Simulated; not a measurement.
# Al₃Cu: a changed input and its effect

System: Al₃Cu (P4/mmm, 4 atoms in the cell).
Method of run 1: DFT r2SCAN, scalar-relativistic, plane waves, PAW, no spin polarisation.

The structure derives from a Materials Project entry. Text and figures count atoms from 1; the logs count them from 0 in places.

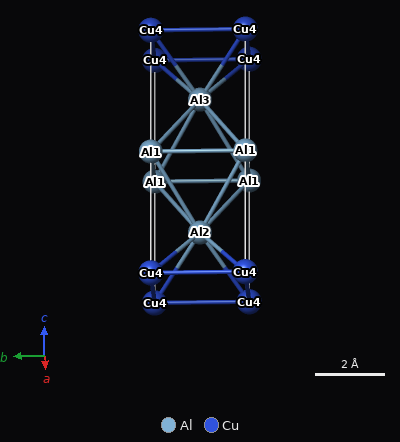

Figure 1. The structure as given in the input (ball-and-stick view of the cell of the calculation, seen at an oblique angle; atoms are numbered from 1 in the order of the input). An atom can appear more than once, as a periodic image. Near neighbours in the periodic cell (some may lie outside the picture): Al has 12 Al at 2.78 to 2.85 Å; Al has 8 Al at 2.78 to 2.85 Å and 4 Cu at 2.60 Å; Cu has 8 Al at 2.60 Å and 4 Cu at 2.78 Å.

## Input, run 1
```yaml
crystal:
  lattice:
    - [2.7784054294, 0.0, 0.0]
    - [0.0, 2.7784054294, 0.0]
    - [0.0, 0.0, 7.51340341]
  atoms:
    - { symbol: Al, position: [0.0, 0.0, 0.5] }
    - { symbol: Al, position: [0.5, 0.5, 0.22611551] }
    - { symbol: Al, position: [0.5, 0.5, 0.77388449] }
    - { symbol: Cu, position: [0.0, 0.0, 0.0] }
basis:
  ecutwfc: 500
kpoints:
  mp_grid: { grid: [6, 6, 2] }
hamiltonian:
  xc: r2scan
scf:
  occupations: { method: gaussian, width: 0.1 }
output:
  forces: true
  stress: true
  eigenvalues: true
```

Launched with:
```bash
dft run input.yaml --threads 1 --pin off --max-ram 2560MiB --backend cpu --events-out ev --progress --plain --runs-dir out
```

Hardware: 1 thread of AMD EPYC (Zen 3), 189 GiB of memory available, shared host.

## Output, shortened to warnings, some set-up lines, iterations and results (run 1)
```
Basis set: ecut = 500 eV, 1459 PW (Γ), exchange–correlation on 96×96×240 points (64 copies of the dense FFT grid, shifted against one another)
Symmetry: 16 space group operations
k-points: 20 of 72
Initial density: superposition of atomic densities (neutral atoms: chi_scale 0, normalization atom), corrected by the library's trained network
[...]
SCF iter   1: F=—  HF=-8252.917287 eV  |F-HF|=—  |Δ(HF+E_count)|=         —  Δρ=2.04e-2  dr2=2.23e-1  dr2_τ=1.62e-2  ethr=1.77e-3  ⟨swp⟩=5.8  Hψ=1894  notcnv=0
SCF iter   2: F=—  HF=-8252.942863 eV  |F-HF|=—  |Δ(HF+E_count)|=   2.56e-2  Δρ=1.63e-2  dr2=8.36e-2  dr2_τ=9.22e-4  ethr=7.98e-4  ⟨swp⟩=2.1  Hψ=759  notcnv=0  defer=7
SCF iter   3: F=—  HF=-8252.917915 eV  |F-HF|=—  |Δ(HF+E_count)|=   2.49e-2  Δρ=2.55e-3  dr2=1.57e-2  dr2_τ=6.73e-5  ethr=2.98e-4  ⟨swp⟩=2.0  Hψ=585  notcnv=0  defer=7
SCF iter   4: F=—  HF=-8252.916109 eV  |F-HF|=—  |Δ(HF+E_count)|=   1.81e-3  Δρ=2.62e-3  dr2=6.81e-3  dr2_τ=3.75e-5  ethr=5.61e-5  ⟨swp⟩=1.6  Hψ=454  notcnv=0  defer=7
SCF iter   5: F=—  HF=-8252.915244 eV  |F-HF|=—  |Δ(HF+E_count)|=   8.65e-4  Δρ=7.27e-4  dr2=5.16e-4  dr2_τ=5.22e-6  ethr=2.43e-5  ⟨swp⟩=1.1  Hψ=461  notcnv=0  defer=7
SCF iter   6: F=—  HF=-8252.915240 eV  |F-HF|=—  |Δ(HF+E_count)|=   3.14e-6  Δρ=3.58e-4  dr2=1.13e-4  dr2_τ=1.01e-6  ethr=1.84e-6  ⟨swp⟩=1.7  Hψ=417  notcnv=0  defer=7
SCF iter   7: F=—  HF=-8252.915232 eV  |F-HF|=—  |Δ(HF+E_count)|=   8.87e-6  Δρ=8.87e-5  dr2=6.62e-6  dr2_τ=5.69e-8  ethr=4.02e-7  ⟨swp⟩=1.7  Hψ=444  notcnv=0  defer=7
SCF iter   8: F=—  HF=-8252.915230 eV  |F-HF|=—  |Δ(HF+E_count)|=   1.56e-6  Δρ=2.11e-5  dr2=3.57e-7  dr2_τ=8.46e-10  ethr=2.36e-8  ⟨swp⟩=1.8  Hψ=466  notcnv=0  defer=7
SCF iter   9: F=-8252.915230 eV  HF=-8252.915230 eV  |F-HF|=3.37e-10  |Δ(HF+E_count)|=   1.25e-8  Δρ=2.93e-6  dr2=2.56e-9  dr2_τ=1.16e-11  ethr=3.57e-10  ⟨swp⟩=5.6  Hψ=1450  …
SCF 1 converged in 9 iterations: F = -8252.915230 eV  dr2 = 2.56e-9
SCF converged after 9 iterations
Free energy (F): -8252.915230 eV
Harris-Foulkes:  -8252.915230 eV  (|F-HF|=3.37e-10)
Internal energy: -8252.910600 eV  (E = F + TS)
E sigma→0 (E₀):  -8252.912915 eV
Entropy (-TS):   -0.004630 eV (-1.157 meV/atom)
Fermi energy:    10.502359 eV
--- Per-component energies (eV) ---
  E_band       = -474.185019
  E_kinetic    = 371.042691
  E_local      = -7471.385999  (includes V_loc(G=0)·N_el)
  E_nonlocal   = 420.456277
  E_hartree    = 3454.705750
  E_xc         = -195.601988
  E_vxc        = -220.976836  (∫ρ·V_xc dr)
  E_paw        = -3094.494164  (= ΣΔE_a)
  E_vpaw       = -495.815393  (= ΣTr[D̂ρ^β])
  E_aug_tail   = 0.000145  (compensation charges beyond the density's cutoff)
  E_vtau       = 13.086942  (kinetic-family band-sum trace: ∫τ·v_τ [+ j·A + Jᵃ·Aᵃ] dr)
  E_ewald      = -1737.151879
  E_core_change = -0.481432  (= ΣΔE_core)
  E_smearing   = -0.004630  (= −TS)
  E_closure    = -0.000000  (closes the sum)
  Σ components = -8252.915230   (vs F -8252.915230, Δ=0.00e0)
--- Forces (eV/Å), atoms counted from 1 ---
  atom   1  Al     0.00000000     0.00000000     0.00000000
  atom   2  Al     0.00000000     0.00000000    -0.11200519
  atom   3  Al     0.00000000     0.00000000     0.11200519
  atom   4  Cu     0.00000000     0.00000000     0.00000000
  max |Σ_I F_I| component: 1.29e-31 eV/Å
--- Stress (GPa, compression-positive) ---
        0.313141       0.000000       0.000000
        0.000000       0.313141       0.000000
        0.000000       0.000000      -0.193653
  P = ⅓ Tr σ = 0.1442 GPa (1.442 kbar)
```

For run 2 the input was changed thus:
```diff
-    - [2.7784054294, 0.0, 0.0]
-    - [0.0, 2.7784054294, 0.0]
-    - [0.0, 0.0, 7.51340341]
+    - [2.7556511709, 0.0068593713, 0.0121407218]
+    - [0.0068593713, 2.8282971855, 0.0047033599]
+    - [0.0328311123, 0.0127188925, 7.5882174053]
-    - { symbol: Al, position: [0.0, 0.0, 0.5] }
-    - { symbol: Al, position: [0.5, 0.5, 0.22611551] }
-    - { symbol: Al, position: [0.5, 0.5, 0.77388449] }
-    - { symbol: Cu, position: [0.0, 0.0, 0.0] }
+    - { symbol: Al, position: [-0.0228853893, -0.022225218, 0.4968470408] }
+    - { symbol: Al, position: [0.4830251217, 0.4898903899, 0.2382610015] }
+    - { symbol: Al, position: [0.4760903076, 0.5384974517, 0.7670720734] }
+    - { symbol: Cu, position: [0.0095014776, 0.012897592, 0.0065834851] }
```

What does this change do to the results?

With the same functional and potentials, run 2 lies 28.9 meV per atom higher. The pressure goes from 0.14 to −1.74 GPa. The largest force goes from 0.112 to 0.746 eV/Å. The volume per atom goes from 14.50 to 14.78 Å³. The SCF takes 8 iterations against 9. The irreducible k-points go from 20 to 40. The plane waves at Γ go from 1459 to 1485. On the same kind of shared host run 2 took about 2 times as long.

## Output, shortened to warnings, some set-up lines, iterations and results (run 2)
```
Basis set: ecut = 500 eV, 1485 PW (Γ), exchange–correlation on 96×96×240 points (64 copies of the dense FFT grid, shifted against one another)
Symmetry: 1 space group operations
k-points: 40 of 72 (time reversal used)
Initial density: superposition of atomic densities (neutral atoms: chi_scale 0, normalization atom), corrected by the library's trained network
[...]
SCF iter   1: F=—  HF=-8252.809707 eV  |F-HF|=—  |Δ(HF+E_count)|=         —  Δρ=2.17e-2  dr2=2.89e-1  dr2_τ=1.57e-2  ethr=1.77e-3  ⟨swp⟩=6.1  Hψ=3907  notcnv=0
SCF iter   2: F=—  HF=-8252.833301 eV  |F-HF|=—  |Δ(HF+E_count)|=   2.36e-2  Δρ=1.78e-2  dr2=1.04e-1  dr2_τ=1.05e-3  ethr=1.03e-3  ⟨swp⟩=2.0  Hψ=1489  notcnv=0  defer=12
SCF iter   3: F=—  HF=-8252.804766 eV  |F-HF|=—  |Δ(HF+E_count)|=   2.85e-2  Δρ=5.37e-3  dr2=3.88e-2  dr2_τ=5.60e-5  ethr=3.70e-4  ⟨swp⟩=2.1  Hψ=1175  notcnv=0  defer=12
SCF iter   4: F=—  HF=-8252.799654 eV  |F-HF|=—  |Δ(HF+E_count)|=   5.11e-3  Δρ=1.49e-3  dr2=2.60e-3  dr2_τ=1.05e-5  ethr=1.39e-4  ⟨swp⟩=1.0  Hψ=1040  notcnv=0  defer=12
SCF iter   5: F=—  HF=-8252.799600 eV  |F-HF|=—  |Δ(HF+E_count)|=   5.39e-5  Δρ=7.08e-4  dr2=8.89e-4  dr2_τ=2.87e-6  ethr=9.30e-6  ⟨swp⟩=2.2  Hψ=1061  notcnv=0  defer=12
SCF iter   6: F=—  HF=-8252.799476 eV  |F-HF|=—  |Δ(HF+E_count)|=   1.25e-4  Δρ=3.03e-4  dr2=6.30e-5  dr2_τ=1.63e-7  ethr=3.18e-6  ⟨swp⟩=1.6  Hψ=752  notcnv=0  defer=12
SCF iter   7: F=—  HF=-8252.799477 eV  |F-HF|=—  |Δ(HF+E_count)|=   1.53e-6  Δρ=7.36e-5  dr2=3.10e-6  dr2_τ=1.14e-8  ethr=2.25e-7  ⟨swp⟩=1.7  Hψ=813  notcnv=0  defer=12
SCF iter   8: F=-8252.799477 eV  HF=-8252.799477 eV  |F-HF|=1.99e-8  |Δ(HF+E_count)|=   2.90e-7  Δρ=1.20e-5  dr2=7.70e-8  dr2_τ=2.92e-10  ethr=3.57e-10  ⟨swp⟩=4.8  Hψ=3434  …
SCF 1 converged in 8 iterations: F = -8252.799477 eV  dr2 = 7.70e-8
SCF converged after 8 iterations
Free energy (F): -8252.799477 eV
Harris-Foulkes:  -8252.799477 eV  (|F-HF|=1.99e-8)
Internal energy: -8252.794092 eV  (E = F + TS)
E sigma→0 (E₀):  -8252.796784 eV
Entropy (-TS):   -0.005385 eV (-1.346 meV/atom)
Fermi energy:    10.133836 eV
--- Per-component energies (eV) ---
  E_band       = -476.646178
  E_kinetic    = 369.990820
  E_local      = -7432.794177  (includes V_loc(G=0)·N_el)
  E_nonlocal   = 421.693325
  E_hartree    = 3434.625687
  E_xc         = -194.794091
  E_vxc        = -219.714617  (∫ρ·V_xc dr)
  E_paw        = -3095.676916  (= ΣΔE_a)
  E_vpaw       = -498.046164  (= ΣTr[D̂ρ^β])
  E_aug_tail   = 0.000144  (compensation charges beyond the density's cutoff)
  E_vtau       = 12.958710  (kinetic-family band-sum trace: ∫τ·v_τ [+ j·A + Jᵃ·Aᵃ] dr)
  E_ewald      = -1755.357452
  E_core_change = -0.481432  (= ΣΔE_core)
  E_smearing   = -0.005385  (= −TS)
  E_closure    = -0.000000  (closes the sum)
  Σ components = -8252.799477   (vs F -8252.799477, Δ=0.00e0)
--- Forces (eV/Å), atoms counted from 1 ---
  atom   1  Al    -0.01598377     0.18576774     0.27310673
  atom   2  Al     0.08869597     0.06953783    -0.73740389
  atom   3  Al     0.14104339    -0.28822244     0.61279446
  atom   4  Cu    -0.21375127     0.03291003    -0.14850820
  max |Σ_I F_I| component: 1.09e-5 eV/Å
--- Stress (GPa, compression-positive) ---
        0.155509      -0.524247      -0.438539
       -0.524247      -3.695944       0.040332
       -0.438539       0.040332      -1.683645
  P = ⅓ Tr σ = -1.7414 GPa (-17.414 kbar)
```

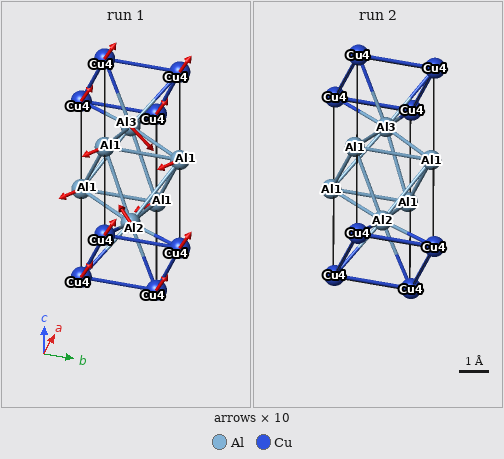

Figure 2. The two input geometries at one scale (ball-and-stick view of the cell of the calculation, seen at an oblique angle). The red arrows on the first give the shifts of the atoms relative to the cell, with their mean removed, magnified 10 times. The largest move relative to the cell is that of Al3, 0.12 Å. By element the largest moves are Al 0.12 Å, Cu 0.08 Å. (The mean shift of all atoms is removed.) Cell: a 2.778 → 2.756 Å (−0.8 %), b 2.778 → 2.828 Å (+1.8 %), c 7.513 → 7.588 Å (+1.0 %), α 90.0° → 89.8°, β 90.0° → 89.5°, γ 90.0° → 89.7°. Volume +2.0 %. Among the contacts that change: Al3–Cu4 2.597 → 2.771 Å, Al2–Cu4 2.597 → 2.710 Å, Al1–Al3 2.845 → 2.950 Å, Al1–Al2 2.845 → 2.766 Å.

## The two runs side by side

```csv
quantity,run 1,run 2
outcome,converged,converged
free energy per atom (eV),−2063.2288,−2063.1999
"energy per atom, smearing taken to zero (eV)",−2063.2282,−2063.1992
gap on the mesh (eV),0.00,0.00
pressure (GPa),0.14,−1.74
volume per atom (Å³),14.50,14.78
largest force (eV/Å),0.112,0.746
SCF iterations,9,8
irreducible k-points,20,40
plane waves at Γ,1459,1485
wall time (shared host),12 s,23 s
```
